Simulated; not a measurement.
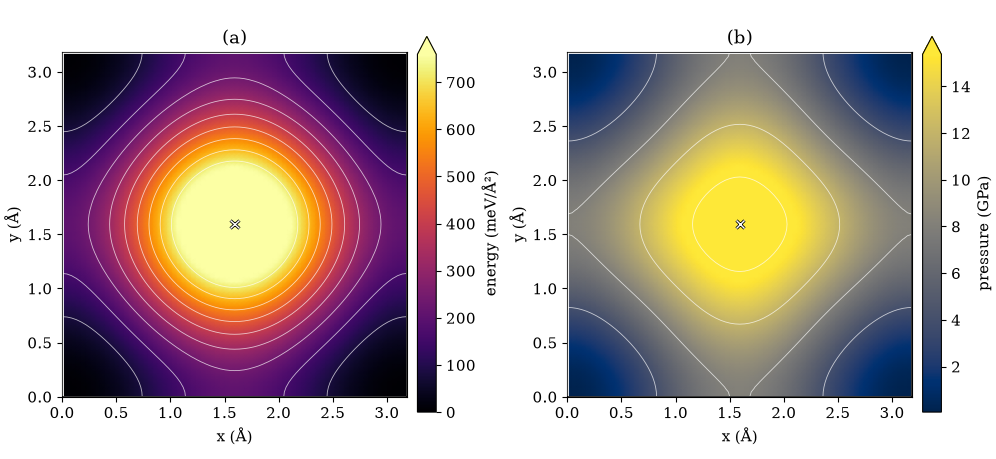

TiAl (Pm-3m, No. 221; 6 atoms in the cell). Gamma surface: rigid slide across a plane, one fault a cell; the plane is (1 0 0) of the conventional cell, and the faces at the cut hold Al and Ti. Places are given modulo a cell vector. The map is drawn in real space over the plane of the slide. Nothing is relaxed (rigid halves, spacing across the cut fixed). Grid: 6 × 6 points; 9 points were computed and 26 follow by symmetry. At 1 point there is no value (left out of the scan, as a rule where atoms come close). All energies are given in meV/Å² relative to the lowest grid point. These are results of DFT PBE, scalar-relativistic, plane waves, PAW, not measurements. Settings: cutoff 520 eV, k-mesh 14×14×5 in the order of the run's cell vectors, gaussian smearing 0.15 eV, no spin polarisation.

Panel (a) is the energy and panel (b) the computed pressure on the same grid.

Drawn: a smooth colour map with a few white contour lines, crosses at grid points without a value, the outline of one cell of the plane, one colour for all values above the top of the scale. Between grid points the surface is interpolated.

How does the pressure vary over the map, and what is it at the lowest grid point?

Answer. Leaving out the highest fifth of the energies, it runs from 0.0 GPa at (0/6, 0/6) of the cell vectors to 12.8 GPa at (2/6, 2/6) of the cell vectors. At the lowest grid point, (0/6, 0/6) of the cell vectors, it is 0.0 GPa.

PAW datasets: the set soft_1.

Run time: the run behind this (6 atoms in its input) needed 16 min of wall time on 2 threads of Arm Neoverse N1. Command: `dft run input.yaml --threads 2 --pin off --max-ram 4096MiB --backend cpu --events-out ev --progress --plain --runs-dir out`. The host was shared, so the time is rough. The program was a development build.
